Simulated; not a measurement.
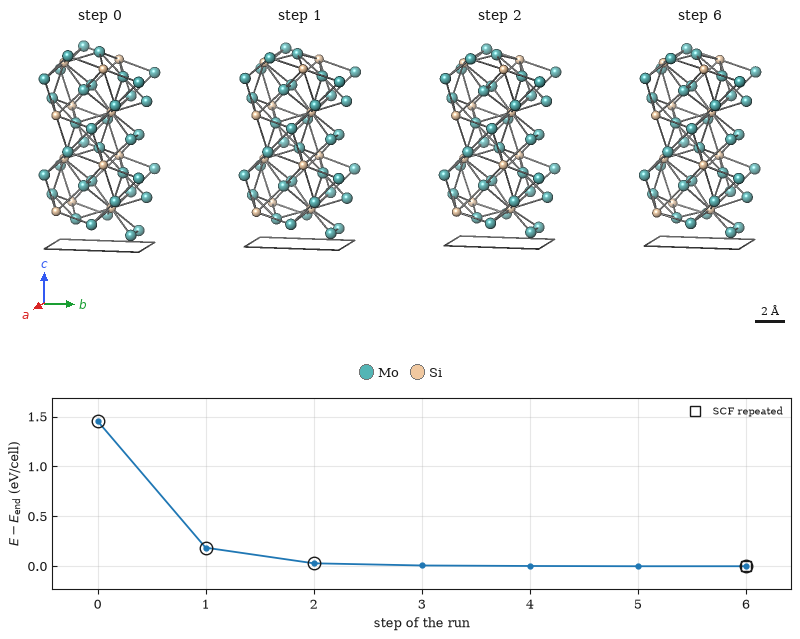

Frames of a relaxation of a slab of composition SiMo3 (cut from the Pm-3n phase), marked on the history of the run. A ball-and-stick model of the cell of the calculation, outlined in the plane, without the vacuum (origin shifted), seen slightly off an axis.

Case: (1 1 0) slab, atoms relaxed. The slab is the (1 1 0) face of SiMo3.

Theory: DFT PBEsol, scalar-relativistic, plane waves, PAW. (plane-wave cutoff 420 eV; k-point mesh 7 × 5 × 1; occupations gaussian; smearing width 0.1 eV; no spin polarisation; dipole correction; atoms relaxed in a fixed cell; force threshold 0.02 eV/Å; at most 60 steps)

What happens along the run?

Answer. The energy falls by 1.456 eV per cell of the calculation in 5 accepted moves (6 points after the start). Largest force component: 1.9 eV/Å at the start, 0.0097 eV/Å at the end. 1 step only repeated the SCF at the same geometry. The largest moves, 0.28 Å, are those of Mo atoms. By element the largest moves are Mo 0.28 Å, Si 0.12 Å. The lattice vectors keep their values. Near-neighbour distances that change, for instance: Mo–Mo 2.977 → 2.749 Å, Mo–Si 2.718 → 2.506 Å, Mo–Mo 2.977 → 2.818 Å, Mo–Si 2.718 → 2.559 Å. Among the angles between lasting bonds that change: Si–Mo–Si 101.5° → 113.6°, Mo–Mo–Si 116.6° → 125.2°, Si–Mo–Mo 116.6° → 124.3°. Cost: 13 min on 4 threads of Arm Neoverse V2 (shared host), peak memory 4.6 GiB. From step 0 to 1: Mo atoms move most (0.20 Å), energy −1.270 eV per cell of the calculation. From step 1 to 2: Mo atoms move most (0.09 Å), energy −0.157 eV per cell of the calculation. From step 2 to 6: Si atoms move most (0.06 Å), energy −29.4 meV per cell of the calculation.

```tsv
step	E − E(0), meV/atom	largest force component, eV/Å	note
0	0.00	1.9131	
1	-39.68	0.5520	
2	-44.58	0.2229	
3	-45.26	0.1894	
4	-45.42	0.0950	
5	-45.50	0.0096	
6	-45.50	0.0097	same geometry, SCF repeated
```
